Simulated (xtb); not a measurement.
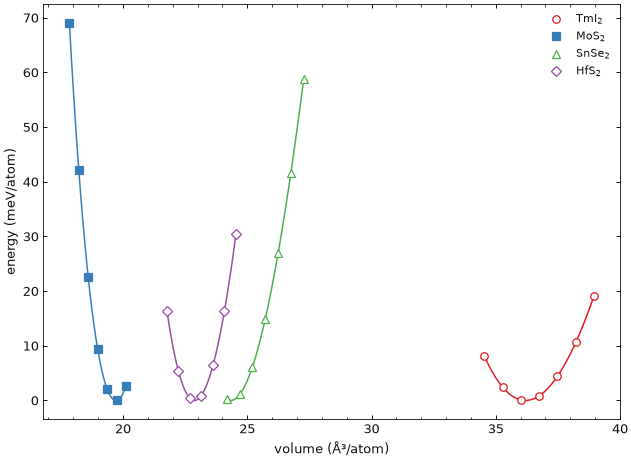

The plot gives the computed energy against volume, with one curve for each compound, for HfS₂, MoS₂, SnSe₂ and TmI₂ (all in space group P-3m1 (No. 164)).

Calculation (xtb 6.7.1): interatomic potential or force field; energies at scaled volumes of the given cell, shape and fractions fixed, counted from the fit's minimum, third-order Birch-Murnaghan fit.

method GFN-FF; potentials GFN FF.

Tabulate the plotted points.

TmI₂:
```
volume (Å³/atom)  energy (meV/atom)
           34.54               8.12
           35.28               2.43
           36.01               0.07
           36.75               0.87
           37.48               4.43
           38.22              10.61
           38.95              19.17
```

MoS₂:
```
volume (Å³/atom)  energy (meV/atom)
           17.84              69.11
           18.22              42.18
           18.60              22.53
           18.98               9.40
           19.36               2.11
           19.74               0.01
           20.12               2.56
```

SnSe₂:
```
volume (Å³/atom)  energy (meV/atom)
           24.18               0.21
           24.70               1.11
           25.21               6.18
           25.73              14.90
           26.24              26.92
           26.76              41.62
           27.27              58.74
```

HfS₂:
```
volume (Å³/atom)  energy (meV/atom)
           21.77              16.42
           22.23               5.44
           22.69               0.40
           23.16               0.88
           23.62               6.49
           24.08              16.39
           24.55              30.46
```

Limits of the calculation: periodic GFN-FF energy per atom depends on the supercell; shape and atomic fractions are frozen while scaling, which makes layered, chain and framework solids too stiff.

Run times: 4 timed runs behind this needed 0.18 to 0.38 s of wall time each, on one thread of Arm Neoverse N1 or Arm Neoverse V1. Launch command: `xtb POSCAR --gfnff --grad`. The hosts were shared, so the times are rough.
